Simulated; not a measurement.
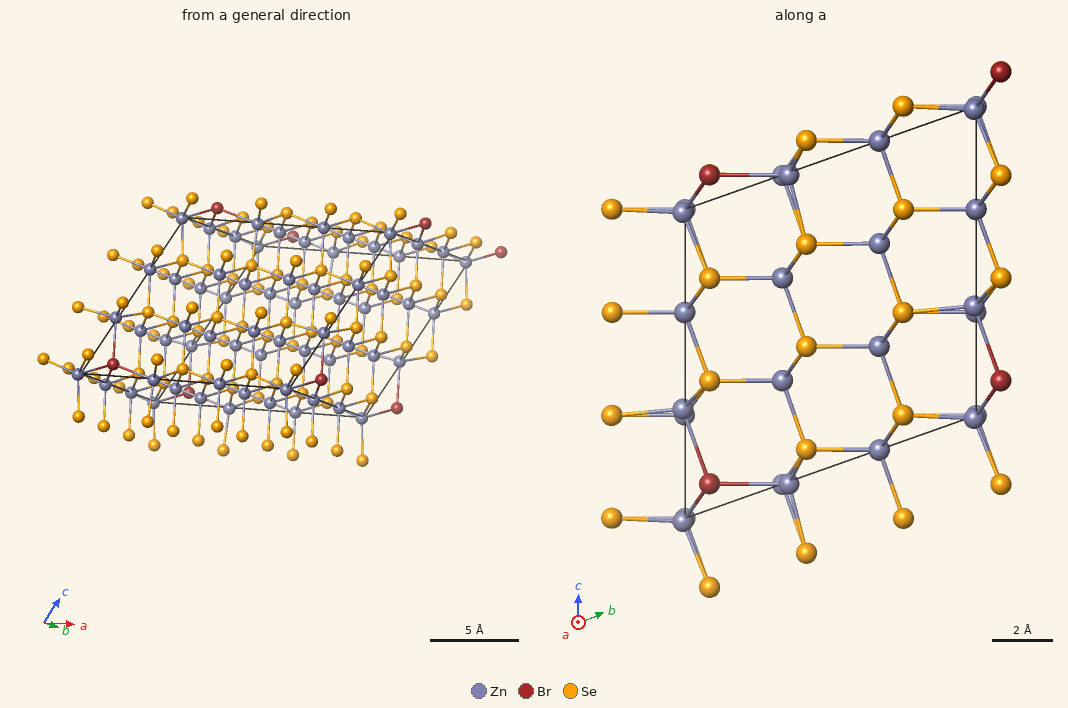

Structure drawing (ball-and-stick), viewed from a general direction and along the a axis. One simulation cell is framed, with atoms on its boundary repeated. A few atoms beyond the faces are included.

Cell dimensions are a = 12.02 Å, b = 12.02 Å, c = 12.02 Å, α = 60.00°, β = 60.00°, γ = 60.00°.

Connected in the drawing: Br–Zn up to 3.15 Å, Se–Zn up to 3.07 Å (cut-off distances).

The composition is Zn₂₇Se₂₆Br.

Question: Which of the Bravais lattices applies?

Answer: Face-centred cubic.

Question: How many neighbours does Se have, and of what kind?

Answer: Each Se has four Zn in a tetrahedral arrangement at about 2.4 Å.

Question: In how many dimensions do the bonds extend?

Answer: The bonds build a three-dimensional framework.

Its origin is a structure as deposited in the Crystallography Open Database, repeated into a supercell with a point defect put in. The atoms were relaxed in a fixed cell with the program, DFT, PBE, plane-wave PAW, scalar-relativistic, frozen cores.

Cost: the run behind this (54 atoms in its input) took 3.1 min (wall time) on 4 threads of Intel Xeon 6975P-C (Granite Rapids), with a peak memory of 5.5 GiB. The host was shared, so the time is rough. The program was a development build.
